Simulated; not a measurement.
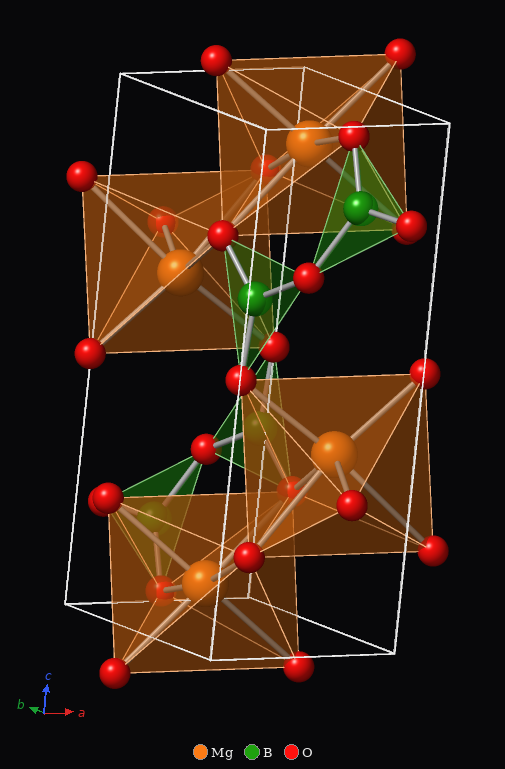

An orthographic polyhedral view of the structure, slightly off an axis. The wireframe shows the conventional unit cell. Some neighbours outside the box are added.

Mg$_{2}$B$_{2}$O$_{5}$, space group P-1 (No. 2), a = 3.164 Å, b = 6.215 Å, c = 9.314 Å, α = 104.66°, β = 90.75°, γ = 91.84°. Its origin is a structure as deposited in the Crystallography Open Database. Earlier steps of the study may have refined or changed the cell and positions. A calculation with the program used it as input.

This one geometry was computed with an electronic-structure code (DFT, plane waves, PAW) at three levels of theory: r2SCAN, PBE and LDA.

Q: Which level gives the highest pressure at this volume, and what does that say about its equilibrium volume?

A: Highest: PBE (0.0 GPa), which points to the largest equilibrium volume. Lowest, with the smallest volume: LDA (-8.8 GPa). Levels within 0.5 GPa of each other can't be told apart.

Q: How does the band gap change with the level of theory?

A: LDA: a gap of 4.90 eV, indirect; PBE: a gap of 5.10 eV, indirect; r2SCAN: a gap of 5.79 eV, indirect.

Q: Collect the results in a table.

A:
| level | cutoff (eV) | k-mesh of the run's cell | gap (eV) | pressure (GPa) |
| --- | --- | --- | --- | --- |
| r2SCAN | 500 | 8×4×4 | 5.79 | -4.9 |
| PBE | 420 | 8×4×4 | 5.10 | 0.0 |
| LDA | 420 | 8×4×4 | 4.90 | -8.8 |

Gaps are taken on the k-mesh, the band path or extra points of each run.

Wall-clock times with 18 atoms in the input: LDA single point, 90 s; PBE single point, 90 s; r2SCAN single point, 2.5 min. They ran on 4 threads of Arm Neoverse V1. Launch command: `dft run input.yaml --threads 4 --pin off --max-ram 9216MiB --backend cpu --events-out ev --progress --plain --runs-dir out`. This isn't a like-for-like benchmark. The hosts were shared, so the times are rough. The program was a development build.
